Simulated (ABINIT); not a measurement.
**Run report: GaP, rpa calculation (part 3 of 3)**

Continued. System: GaP (4 atoms in the cell). Method: Kohn-Sham DFT of a periodic cell, PBE, SG15 NC PBE v1.2, RPA, no spin polarisation (ABINIT 10.8.3); cutoff 1088.46 eV, 4×4×2 k-mesh, fixed occupations. The structure derives from a Materials Project entry.

Geometry of the input (Å; fractional positions):
```
3.8850  0.0000  0.0000
-1.9425  3.3645  0.0000
0.0000  0.0000  6.3984
Ga 0.3333  0.6667  -0.0000
Ga 0.6667  0.3333  0.5000
P  0.3333  0.6667  0.3740
P  0.6667  0.3333  0.8740
```

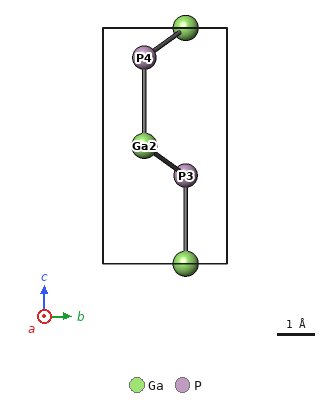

The structure (ball-and-stick view of the cell of the calculation, along the a axis; atoms are numbered from 1 in the order of the input).

## Output, continued
```
--------------------------------------------------------------------------------
  q-point number  5        q = ( 0.000000, 0.000000, 0.500000) [r.l.u.]
--------------------------------------------------------------------------------
  Average fulfillment of the sum rule on Im[epsilon] for q-point    5 :     71.18  [%]

--------------------------------------------------------------------------------
  q-point number  6        q = ( 0.250000, 0.000000, 0.500000) [r.l.u.]
--------------------------------------------------------------------------------
  Average fulfillment of the sum rule on Im[epsilon] for q-point    6 :     68.07  [%]

--------------------------------------------------------------------------------
  q-point number  7        q = ( 0.500000, 0.000000, 0.500000) [r.l.u.]
--------------------------------------------------------------------------------
  Average fulfillment of the sum rule on Im[epsilon] for q-point    7 :     65.36  [%]

--------------------------------------------------------------------------------
  q-point number  8        q = ( 0.250000, 0.250000, 0.500000) [r.l.u.]
--------------------------------------------------------------------------------
  Average fulfillment of the sum rule on Im[epsilon] for q-point    8 :     65.52  [%]

== END DATASET(S) ==============================================================
================================================================================

 -outvars: echo values of variables after computation  --------
            acell      7.3415463288E+00  7.3415463146E+00  1.2091300264E+01 Bohr
           etotal1    -1.4454577592E+02
           etotal3     0.0000000000E+00
            fcart1     9.3892641448E-27  2.7104470940E-26  1.6213170146E-04
                      -9.3892641448E-27  1.6262682586E-26  1.6213170146E-04
                       0.0000000000E+00 -2.1683576763E-26 -1.6213170146E-04
                       0.0000000000E+00 -2.1683576763E-26 -1.6213170146E-04
            fcart3     0.0000000000E+00  0.0000000000E+00  0.0000000000E+00
                       0.0000000000E+00  0.0000000000E+00  0.0000000000E+00
                       0.0000000000E+00  0.0000000000E+00  0.0000000000E+00
                       0.0000000000E+00  0.0000000000E+00  0.0000000000E+00
            rprim      1.0000000000E+00  0.0000000000E+00  0.0000000000E+00
                      -4.9999999970E-01  8.6602540400E-01  0.0000000000E+00
                       0.0000000000E+00  0.0000000000E+00  1.0000000000E+00
           strten1    -1.5966649990E-05 -1.5966629358E-05  1.7163841829E-05
                       0.0000000000E+00  0.0000000000E+00 -8.9560058497E-12
           strten3     0.0000000000E+00  0.0000000000E+00  0.0000000000E+00
                       0.0000000000E+00  0.0000000000E+00  0.0000000000E+00
           xangst      3.2817679613E-09  2.2429936719E+00 -2.9720756335E-04
                       1.9424895053E+00  1.1214968360E+00  3.1989230653E+00
                       3.2817679613E-09  2.2429936719E+00  2.3933139716E+00
                       1.9424895053E+00  1.1214968360E+00  5.5925342445E+00
             xred      3.3333333333E-01  6.6666666667E-01 -4.6450000000E-05
                       6.6666666667E-01  3.3333333333E-01  4.9995355000E-01
                       3.3333333333E-01  6.6666666667E-01  3.7404645000E-01
                       6.6666666667E-01  3.3333333333E-01  8.7404645000E-01
 Calculation completed.
```

Time and hardware: the ABINIT run behind this (4 atoms in its input) took 4 min (wall time) on 4 MPI ranks of Arm Neoverse V2. The command was `mpirun --bind-to none -np 4 abinit run.abi > log 2>&1`. The host was shared with other jobs.
